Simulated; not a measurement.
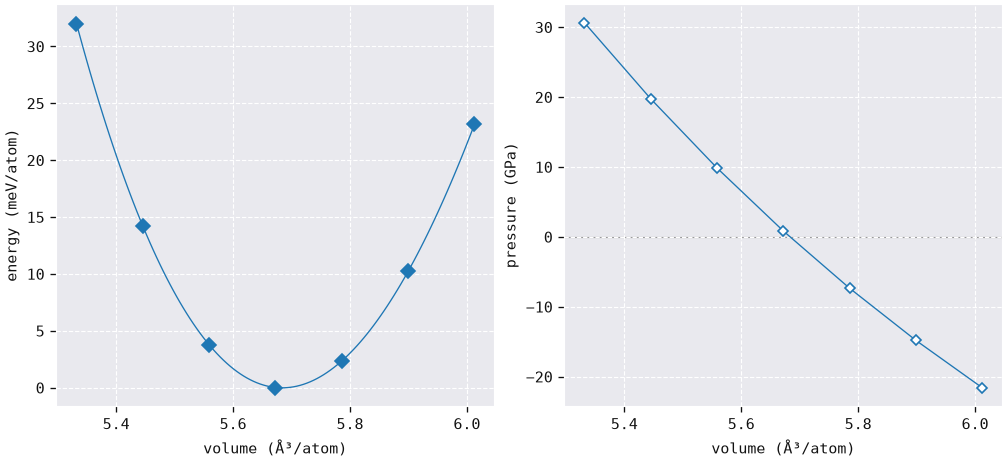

The picture above shows the energy and pressure against volume for C, space group P6_3/mmc (No. 194).

Cell as given: a = 2.522 Å, b = 2.522 Å, c = 8.237 Å, α = 90.00°, β = 90.00°, γ = 120.00°; 8 atoms.

Computed with an electronic-structure code: plane-wave DFT, no spin polarisation; energies at scaled volumes of the given cell, shape and fractions fixed, counted from the fit's minimum, third-order Birch-Murnaghan fit. Level: BLYP with D4.

k mesh 12×12×4; occupations Fermi–Dirac; smearing width 0.05 eV; potentials built-in PAW; wave cutoff 420 eV; density cutoff 1680 eV.

Q: What equilibrium volume and bulk modulus follow from the curve?

A: A third-order Birch–Murnaghan fit gives V0 = 5.68 Å³/atom, B0 = 426 GPa and B′ = 3.7.

Q: How does the pressure vary with volume?

A: It falls from 30.66 GPa at volume 5.3317 Å³/atom to −21.59 GPa at 6.0124 Å³/atom, and changes sign near 5.68 Å³/atom.

Caveats: the functional was run on potentials made for another functional; shape and atomic fractions are frozen while scaling, which makes layered, chain and framework solids too stiff.

Timing: the BLYP+D4 equation of state behind this (8 atoms in its input) needed 25 s of wall time on 2 threads of Arm Neoverse V1. The host was shared with other jobs. The program was a development build.
